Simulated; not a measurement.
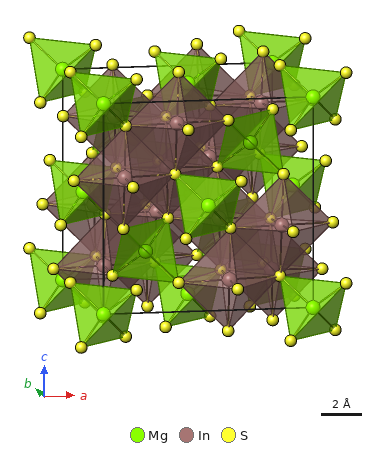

A crystal of MgIn₂S₄ (built on the database structure type), before the relaxation. The picture is a polyhedral view of the conventional cell (4 times the calculation's cell), seen slightly off an axis. Lengths and directions refer to the drawn axes.

Level of theory: DFT, PBE, plane waves, PAW.

Input
```yaml
crystal:
  lattice:
    - [0.0, 5.40262607, 5.40262607]
    - [5.40262607, 0.0, 5.40262607]
    - [5.40262607, 5.40262607, 0.0]
  atoms:
    - { symbol: Mg, position: [0.0, 0.0, 0.0] }
    - { symbol: Mg, position: [0.25, 0.25, 0.25] }
    - { symbol: In, position: [0.625, 0.625, 0.625] }
    - { symbol: In, position: [0.625, 0.625, 0.125] }
    - { symbol: In, position: [0.625, 0.125, 0.625] }
    - { symbol: In, position: [0.125, 0.625, 0.625] }
    - { symbol: S, position: [0.85365225, 0.38211592, 0.38211592] }
    - { symbol: S, position: [0.86788408, 0.86788408, 0.86788408] }
    - { symbol: S, position: [0.39634775, 0.86788408, 0.86788408] }
    - { symbol: S, position: [0.38211592, 0.38211592, 0.85365225] }
    - { symbol: S, position: [0.38211592, 0.38211592, 0.38211592] }
    - { symbol: S, position: [0.86788408, 0.39634775, 0.86788408] }
    - { symbol: S, position: [0.86788408, 0.86788408, 0.39634775] }
    - { symbol: S, position: [0.38211592, 0.85365225, 0.38211592] }
kpoints:
  mp_grid: { grid: [4, 4, 4] }
hamiltonian:
  xc: pbe
scf:
  occupations: { method: fermi_dirac, width: 0.02 }
relax:
  f_tol: 0.005
  cell: {}
```

What does the optimiser find from here?

After 3 accepted moves (4 points after the start) the energy has fallen by 2.9 meV per atom. Largest force component: 0.057 eV/Å at the start, 0.00044 eV/Å at the end. The pressure goes from 1.72 to −0.01 GPa. At 1 point the geometry stayed and the basis and grid were re-selected for the new cell (energy shift of 0.1 meV per atom at most each time). No atom moves by more than 0.005 Å relative to the cell. Cell: a = b = c 10.805 → 10.892 Å (+0.8 %). Volume +2.4 %. Among the contacts that change: In3–S10 2.627 → 2.648 Å, Mg1–S12 2.473 → 2.492 Å. The space group stays Fd-3m (No. 227). The run took 32 s on 1 × NVIDIA H100 80GB HBM3 with 2 threads of AMD EPYC 7R13 Processor (Zen 3), with other jobs on the host, peak memory 1.2 GiB.
